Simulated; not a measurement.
```cif
data_structure
_symmetry_space_group_name_H-M 'P 1'
_symmetry_Int_Tables_number 1
_cell_length_a 2.9100
_cell_length_b 2.9100
_cell_length_c 2.9100
_cell_angle_alpha 90.000
_cell_angle_beta 90.000
_cell_angle_gamma 90.000
_cell_volume 24.64
loop_
_atom_site_label
_atom_site_type_symbol
_atom_site_fract_x
_atom_site_fract_y
_atom_site_fract_z
_atom_site_occupancy
Fe1 Fe 0.50000 0.50000 0.50000 1
Al1 Al 0.00000 0.00000 0.00000 1
```

Space group Pm-3m; computed pressure about −5 GPa in this cell; spin-polarised.

Computed with an electronic-structure code, Kohn-Sham DFT of a periodic cell, PBEsol, built-in PAW.

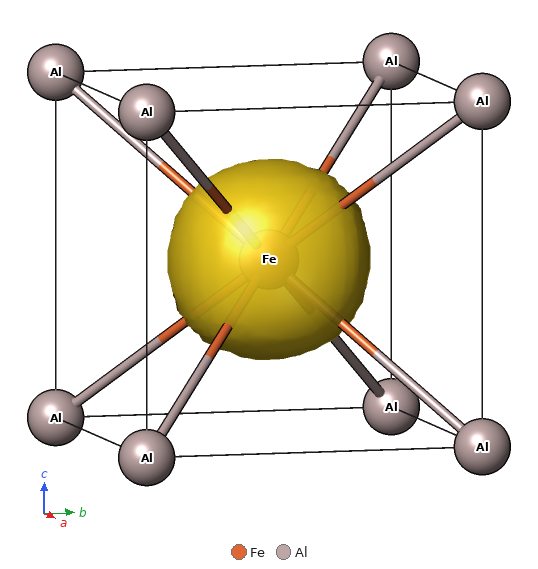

AlFe. Isosurface of the magnetisation density (up minus down) at +0.1 e/Å³ (yellow), seen slightly off an axis. Sticks mark near contacts.

In a PAW calculation such maps are meaningful between the atoms, not at the nuclei.

Where is the spin, and how is it ordered?

Answer. The largest spin moments sit on Fe: +1.5 μB in one cell of 2 atoms, with smaller moments on other sites: Al (up to −0.05 μB): parallel main moments, as they must be, since the calculation's own cell holds one magnetic site. The cell of the calculation (2 atoms) carries 1.5 μB of net spin moment.

The PBEsol single point behind this (2 atoms in its input) took 0.95 s on 2 threads of Intel Xeon 6975P-C (Granite Rapids), with a peak memory of 0.34 GiB. Launch command: `dft run input.yaml --threads 2 --pin off --max-ram 5632MiB --backend cpu --events-out ev --progress --plain --runs-dir out`. The host was shared, and the program was a development build.
